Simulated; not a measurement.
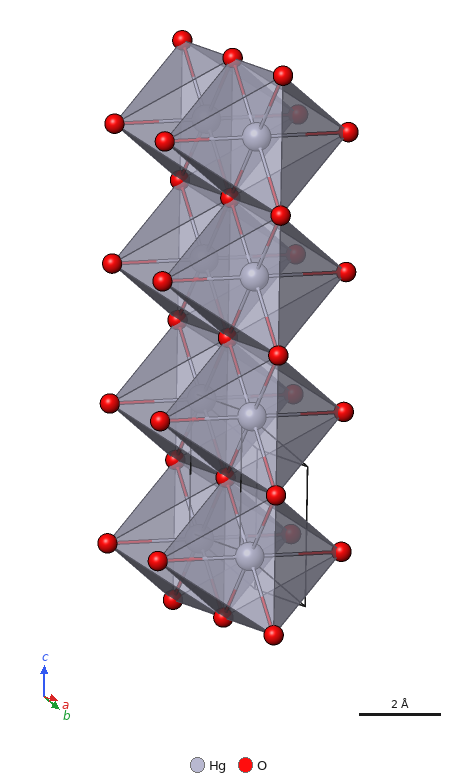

**Figure 1.** The structure as given in the input (polyhedral view of the cell of the calculation, repeated 2 × 1 × 3, seen slightly off an axis; polyhedra are completed across the faces of the cell). An atom can appear more than once, as a periodic image.

## Run report: HgO, geometry relaxation

The run: geometry relaxation of HgO (I4/mmm, 2 atoms in the cell). Method and program: DFT PBE, scalar-relativistic, plane waves, PAW, no spin polarisation.

The structure derives from an entry of the Crystallography Open Database.

The input:
```yaml
crystal:
  lattice:
    - [-1.7146038558, 2.540114839, 1.7146720141]
    - [1.7146038558, -2.540114839, 1.7146720141]
    - [1.7146038558, 2.540114839, -1.7146720141]
  atoms:
    - { symbol: Hg, position: [0.0850015397, 0.0850015397, 0.0] }
    - { symbol: O, position: [0.5849984603, 0.0849984603, 0.5] }
basis:
  ecutwfc: 420
  ecutrho_ratio: 4
kpoints:
  mp_grid: { grid: [14, 14, 14] }
hamiltonian:
  xc: pbe
scf:
  occupations: { method: gaussian, width: 0.05 }
output:
  forces: true
  stress: true
  eigenvalues: true
relax:
  f_tol: 0.01
  max_steps: 30
  cell: { stress_tol: 0.04 }
```

Command:
```bash
dft run input.yaml --threads 4 --pin off --max-ram 9216MiB --backend cpu --events-out ev --progress --plain --runs-dir out
```

Output:
```
Warning: the atoms were moved onto the symmetric positions of the space group found under crystal.symmetry.tolerance 1.0e-5 (fractional; no operation is sought that the atoms, as they stand in a round, miss by more than twice it, and no atom is moved by as much as it), and the run uses the moved positions. Before a round's move an operation carried an atom to 1.06e-5 Å from where it should land, the largest such distance. Atom 0 (counting from 0) moved farthest, by 5.28e-6 Å; the longest move in fractions of the cell, of whichever atom, is 0.21 of the tolerance, in 1 round. To run the atoms as typed, lower crystal.symmetry.tolerance until the operations that they miss are no longer found, or set crystal.symmetry.detect: false (a key that needs symmetry detection or time reversal refuses this as the deck is read). The positions used, in the order of the run's atom list: position: [0.08500000000000002, 0.08499999999999999, 0.0]; position: [0.585, 0.085, 0.5];
Warning: 8 symmetry operations that the atoms keep within the bar at which the run's group was sought (crystal.symmetry.tolerance 1.0e-5, or twice it) were not taken beside the 8 unitary ones that the detection took (of a slab, those that keep its plane). If the more symmetric cell is meant, write the vectors of crystal.lattice to more decimals, or, with the positions in fractional coordinates, give it by lengths and angles (which lays the cell in the standard orientation, to which the deck's other Cartesian keys then refer), with the lengths that are meant to be equal typed equal, the angles likewise, and each angle that the symmetry fixes typed at its exact value (of a frozen-density pass: in the run whose state it reads). The detection then takes those 8 too, where the atoms keep them as a group. The lattice (crystal.lattice as typed, or as saved on a frozen-density pass laid at its state's geometry) misses each of them by more than the tolerance, the farthest off changing a squared length by the fraction 8.0e-5. The run does not impose them: its cell is that one, or, where this deck is also told that its lattice was moved onto its group, that cell laid onto the operations that were taken. If the cell is strained on purpose, what lies past the tolerance is rightly left out.
Engine: dft, x86_64-unknown-linux-gnu
Pseudopotentials: kind: paw
Pseudopotential: Hg, paw, valence charge 20, recommended cutoff 420 eV (normal), Hg.paw
Pseudopotential: O, paw, valence charge 6, recommended cutoff 420 eV (normal), O.paw
Functional definition: PBE
  parameter kappa = 0.804
  parameter beta = 0.06672455060314922
  exchange = pbe_x(kappa = kappa, mu = beta*pi^2/3)
  correlation = pbe_c(beta = beta)
Crystal: 2 atoms, lattice volume = 29.872 Å³
Basis set: ecut = 420 eV, 561 PW (Γ), exchange–correlation on 48×48×48 points (8 copies of the dense FFT grid, shifted against one another)
Bands: 17, of which v1, the nominal top of the filled ones, is band 13 counted from 1 (12 counted from 0)
Symmetry: 8 space group operations
Space group: Immm (ITA 71), of the structure as read, at distance tolerance 3.1e-5 Å
k-points: 428 of 2744
Non-local potential: Hg, projectors of the file, l = 0: 3, l = 1: 2, l = 2: 2, l = 3: 1
Non-local potential: O, projectors of the file, l = 0: 2, l = 1: 2, l = 2: 1
PAW form: soft (Blöchl's): semilocal exchange-correlation on the pseudo side does not see the compensation charge
PAW one-centre angular grid: Hg, 590 points (default); XC on 64 Gauss nodes
PAW one-centre angular grid: O, 110 points (default); XC on 64 Gauss nodes
Initial density: superposition of atomic densities (neutral atoms: chi_scale 0, normalization atom), corrected by the library's trained network
Initial wavefunctions: pseudopotential atomic-orbital guess
Functional: x = pbe(κ = 0.804, μ = 0.2195149727645171), c = pbe(β = 0.06672455060314922)
SCF iter   1: F=—  HF=-14378.661545 eV  |F-HF|=—  |Δ(HF+E_count)|=         —  Δρ=1.83e-3  dr2=8.31e-4  ethr=1.77e-3  ⟨swp⟩=5.6  Hψ=33241  notcnv=0
preconditioner: auto → Kerker (q_TF=auto, 2.666 Å⁻¹)  [metal: Δε(μ)=0.041 eV  Ē_g=13.465 eV  σ=0.050 eV  W_gap=0.43  n_scr=14 (ndim 8)  ℏωp=28.8 eV  f_vac=0.005  D(μ)=0.37/eV (n_scr^D=0)]
SCF iter   2: F=—  HF=-14378.662469 eV  |F-HF|=—  |Δ(HF+E_count)|=   9.24e-4  Δρ=8.36e-4  dr2=1.72e-4  ethr=3.20e-6  ⟨swp⟩=2.4  Hψ=14212  notcnv=0
SCF iter   3: F=—  HF=-14378.662540 eV  |F-HF|=—  |Δ(HF+E_count)|=   7.01e-5  Δρ=2.15e-4  dr2=1.65e-5  ethr=6.62e-7  ⟨swp⟩=2.3  Hψ=10403  notcnv=0
SCF iter   4: F=—  HF=-14378.662553 eV  |F-HF|=—  |Δ(HF+E_count)|=   1.36e-5  Δρ=6.92e-5  dr2=8.94e-7  ethr=6.35e-8  ⟨swp⟩=2.0  Hψ=10551  notcnv=0
SCF iter   5: F=—  HF=-14378.662553 eV  |F-HF|=—  |Δ(HF+E_count)|=   2.44e-7  Δρ=1.85e-5  dr2=1.09e-7  ethr=3.44e-9  ⟨swp⟩=2.0  Hψ=12406  notcnv=0
SCF iter   6: F=-14378.662553 eV  HF=-14378.662553 eV  |F-HF|=2.24e-9  |Δ(HF+E_count)|=   2.22e-8  Δρ=6.91e-6  dr2=1.77e-8  ethr=3.85e-10  ⟨swp⟩=3.6  Hψ=21488  notcnv=0
SCF 1 converged in 6 iterations: F = -14378.662553 eV  dr2 = 1.77e-8
  greatest PAW one-centre occupation: 1.000 electrons in one spin orbital (limit 2), on the Hg atom at site 0 (counted from 0), in its partial waves of l = 0
relax step   1: F+E_penalty+E_count = -14378.66255342 eV  Δ(F+E_penalty+E_count) = +0.000e0 eV  max|allowed force component| = 0.000e0 eV/Å  Δτ_max = 0.0000 Å  P = -0.001 GPa  Ω = 29.872 Å³  (6 SCF iters, dr2 threshold 1.00e-7 eV, accepted)
Initial density: handed on by an earlier stage of this run
Initial wavefunctions: pseudopotential atomic-orbital guess (no wavefunctions were taken with the density)
iter 1 solved again at ethr=3.76e-8 eV; its pass at ethr=3.10e-3 eV (dr2=9.78e-6 eV) is discarded
SCF iter   1: F=—  HF=-14378.662549 eV  |F-HF|=—  |Δ(HF+E_count)|=         —  Δρ=6.98e-6  dr2=1.83e-8  ethr=3.76e-8  ⟨swp⟩=3.0  Hψ=52864  notcnv=0
preconditioner: auto → Kerker (q_TF=auto, 2.666 Å⁻¹)  [metal: Δε(μ)=0.041 eV  Ē_g=13.461 eV  σ=0.050 eV  W_gap=0.43  n_scr=14 (ndim 8)  ℏωp=28.8 eV  f_vac=0.002  D(μ)=0.37/eV (n_scr^D=0)]
SCF iter   2: F=—  HF=-14378.662553 eV  |F-HF|=—  |Δ(HF+E_count)|=   4.53e-6  Δρ=4.47e-6  dr2=7.49e-9  ethr=7.05e-11  ⟨swp⟩=2.0  Hψ=11118  notcnv=0
SCF iter   3: F=—  HF=-14378.662553 eV  |F-HF|=—  |Δ(HF+E_count)|=   3.49e-9  Δρ=1.02e-6  dr2=3.36e-10  ethr=2.88e-11  ⟨swp⟩=2.0  Hψ=10293  notcnv=0
iter 4 did not close the SCF: its close was put off for the readings that it lacked (scf_convergence_deferred on its scf_iter line)
SCF iter   4: F=-14378.662553 eV  HF=-14378.662553 eV  |F-HF|=1.27e-11  |Δ(HF+E_count)|=  3.40e-10  Δρ=2.51e-7  dr2=1.04e-11  ethr=1.29e-12  ⟨swp⟩=2.0  Hψ=10546  notcnv=0
iter 5 did not close the SCF: its close was put off for the readings that it lacked (scf_convergence_deferred on its scf_iter line)
SCF iter   5: F=-14378.662553 eV  HF=-14378.662553 eV  |F-HF|=5.46e-12  |Δ(HF+E_count)|=  7.28e-12  Δρ=4.43e-8  dr2=5.93e-13  ethr=1.00e-12  ⟨swp⟩=1.0  Hψ=7276  notcnv=0
iter 6 did not close the SCF: its close was put off for the readings that it lacked (scf_convergence_deferred on its scf_iter line)
SCF iter   6: F=-14378.662553 eV  HF=-14378.662553 eV  |F-HF|=3.64e-12  |Δ(HF+E_count)|=  5.46e-12  Δρ=1.63e-8  dr2=8.38e-14  ethr=1.00e-12  ⟨swp⟩=1.0  Hψ=7276  notcnv=0
iter 7 did not close the SCF: its close was put off for the readings that it lacked (scf_convergence_deferred on its scf_iter line)
SCF iter   7: F=-14378.662553 eV  HF=-14378.662553 eV  |F-HF|=0.00e0  |Δ(HF+E_count)|=  3.64e-12  Δρ=4.00e-9  dr2=4.52e-15  ethr=1.00e-12  ⟨swp⟩=1.0  Hψ=7276  notcnv=0
SCF iter   8: F=-14378.662553 eV  HF=-14378.662553 eV  |F-HF|=0.00e0  |Δ(HF+E_count)|=  7.28e-12  Δρ=1.18e-9  dr2=4.25e-16  ethr=1.00e-12  ⟨swp⟩=2.0  Hψ=19852  notcnv=0
SCF 2 converged in 8 iterations: F = -14378.662553 eV  dr2 = 4.25e-16
relax step   2: F+E_penalty+E_count = -14378.66255342 eV  Δ(F+E_penalty+E_count) = -7.909e-9 eV  max|allowed force component| = 4.847e-26 eV/Å  Δτ_max = 0.0000 Å  P = -0.001 GPa  Ω = 29.872 Å³  stress off target by 1.37e-2 GPa  SCF on the basis re-selected at this cell (its energy is not comparable with the rows above)  (8 SCF iters)
```

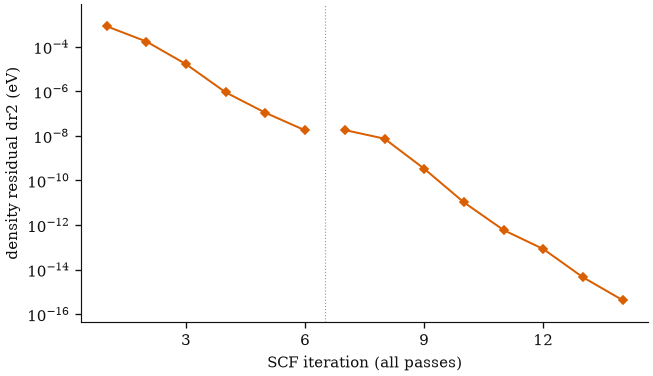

**Figure 2.** Convergence of the self-consistent field: density residual dr2 against the SCF iteration. The dotted lines part the SCF passes of the relaxation: geometry steps, rejected trials and re-solves on a re-selected basis. The passes take 6 and 8 iterations.

```
basis re-selected at this cell: Δ(F+E_penalty+E_count) = -7.909e-9 eV, ΔP = -0.000 GPa vs the last step (what re-selecting the basis moved, of the pressure what is left beyond the Pulay correction that the steps carried, after the strain that the cell walked since its last selection, with what the two solves' SCF thresholds leave and, on support functions, any second-order correction that the steps lacked; it is no measure of the basis error at this ecutwfc). This SCF's stress stands 1.37e-2 GPa from its target on what of the cell is left free (relax.cell.stress_tol is 4.00e-2 GPa) and its largest allowed force component is 4.85e-26 eV/Å (relax.f_tol is 1.00e-2 eV/Å): within both
SCF converged after 8 iterations
Free energy (F): -14378.662553 eV
Harris-Foulkes:  -14378.662553 eV  (|F-HF|=0.00e0)
Internal energy: -14378.662090 eV  (E = F + TS)
E sigma→0 (E₀):  -14378.662322 eV
Entropy (-TS):   -0.000463 eV (-0.232 meV/atom)
Fermi energy:    12.387593 eV
--- Per-component energies (eV) ---
  E_band       = -376.967324
  E_kinetic    = 773.947742
  E_local      = -2713.204832  (includes V_loc(G=0)·N_el)
  E_nonlocal   = 123.705115
  E_hartree    = 1133.748179
  E_xc         = -292.071147
  E_vxc        = -353.655384  (∫ρ·V_xc dr)
  E_paw        = -10101.896237  (= ΣΔE_a)
  E_vpaw       = -475.259503  (= ΣTr[D̂ρ^β])
  E_aug_tail   = 0.003182  (compensation charges beyond the density's cutoff)
  E_ewald      = -3302.894091
  E_smearing   = -0.000463  (= −TS)
  E_closure    = -0.000000  (closes the sum)
  Σ components = -14378.662553   (vs F -14378.662553, Δ=0.00e0)
--- Forces (eV/Å), atoms counted from 1 ---
  atom   1  Hg     0.00000000     0.00000000     0.00000000
  atom   2  O      0.00000000     0.00000000     0.00000000
  max |Σ_I F_I| component: 1.10e-25 eV/Å
--- Stress (GPa, compression-positive) ---
        0.006003       0.000000       0.000000
        0.000000      -0.013718       0.000000
        0.000000       0.000000       0.003961
  P = ⅓ Tr σ = -0.0013 GPa (-0.013 kbar)
--- Band table (eV; the first three rows and the last of 428) ---
  k-point 0: bands = ["-100.8312", "-49.3354", "-49.3354", "-49.3252", "-5.0464", "6.7463", "6.9095", "6.9096", "7.1717", "7.2579", "9.8957", "10.5266", "10.5268", "10.7605", "25.8088", "27.8137", "28.9836"]
  k-point 1: bands = ["-100.8312", "-49.3359", "-49.3355", "-49.3254", "-5.0170", "6.7433", "6.8905", "6.9219", "7.1253", "7.1814", "9.3832", "10.6483", "10.7816", "11.2071", "25.5280", "26.9996", "27.8534"]
  k-point 2: bands = ["-100.8312", "-49.3373", "-49.3357", "-49.3260", "-4.9333", "6.6618", "6.7994", "6.8645", "7.0801", "7.0868", "8.8250", "10.9649", "11.0327", "12.0876", "24.1097", "26.3547", "26.9343"]
  k-point 427: bands = ["-100.8309", "-49.3395", "-49.3395", "-49.3358", "-4.5708", "6.2707", "7.5250", "7.6952", "7.6952", "7.7452", "8.2567", "9.8623", "9.8626", "13.2075", "19.2924", "24.3078", "24.3085"]
--- Relaxed structure (1 steps of the walk, 1 accepted, 1 SCFs on fresh bases) ---
  F+E_penalty+E_count = -14378.66255342 eV   max|allowed force component| = 4.847e-26 eV/Å   (the final SCF, on the basis selected at the relaxed cell)
  cell:  # Å, volume = 29.8716 Å³
    - [-1.7146038558, 2.540114839, 1.7146720141]
    - [1.7146038558, -2.540114839, 1.7146720141]
    - [1.7146038558, 2.540114839, -1.7146720141]
  atoms:
    - { symbol: Hg, position: [0.08500000000000002, 0.08499999999999999, -5.260850333335717e-18] }
    - { symbol: O, position: [0.585, 0.08499999999999998, 0.5] }
```

Trajectory as extended XYZ (Å, eV, eV/Å), 2 frames, from step=1 to step=2:
```
2
Lattice="-1.7146 2.5401 1.7147 1.7146 -2.5401 1.7147 1.7146 2.5401 -1.7147" Properties=species:S:1:pos:R:3:forces:R:3 step=1 energy=-14378.66255 pressure_GPa=-0.00
Hg    0.0000    0.0000    0.2915    0.0000   0.0000   0.0000
O     0.0000    2.5401    0.2915    0.0000   0.0000   0.0000
2
Lattice="-1.7146 2.5401 1.7147 1.7146 -2.5401 1.7147 1.7146 2.5401 -1.7147" Properties=species:S:1:pos:R:3:forces:R:3 step=2 energy=-14378.66255 pressure_GPa=-0.00
Hg    0.0000    0.0000    0.2915    0.0000   0.0000   0.0000
O     0.0000    2.5401    0.2915    0.0000   0.0000   0.0000
```

Key numbers:

| quantity | value |
| --- | --- |
| outcome | converged |
| space group (tolerance 0.01 Å) | I4/mmm (139) |
| electrons treated | 26 |
| free energy | −14378.6626 eV |
| Fermi energy | 12.388 eV |
| gap on the k-point mesh | none (metallic) |
| pressure | 0.00 GPa |
| final volume | 29.87 Å³ |
| largest force (length of the vector) at the end | under 0.001 eV/Å |
| final cell | a = 3.512 Å, b = 3.512 Å, c = 3.512 Å, α = 121.55°, β = 87.34°, γ = 121.55° |
| hardware | 4 threads of Intel Xeon (Granite Rapids), 16 GiB of memory available, shared host |
| wall time | 3.5 s (CPU time 13 s) |
| peak memory | 0.55 GiB |

Warnings of the run: near-symmetries of the structure were not used; the structure was made exactly symmetric. Spin–orbit coupling is left out, which matters for Hg.
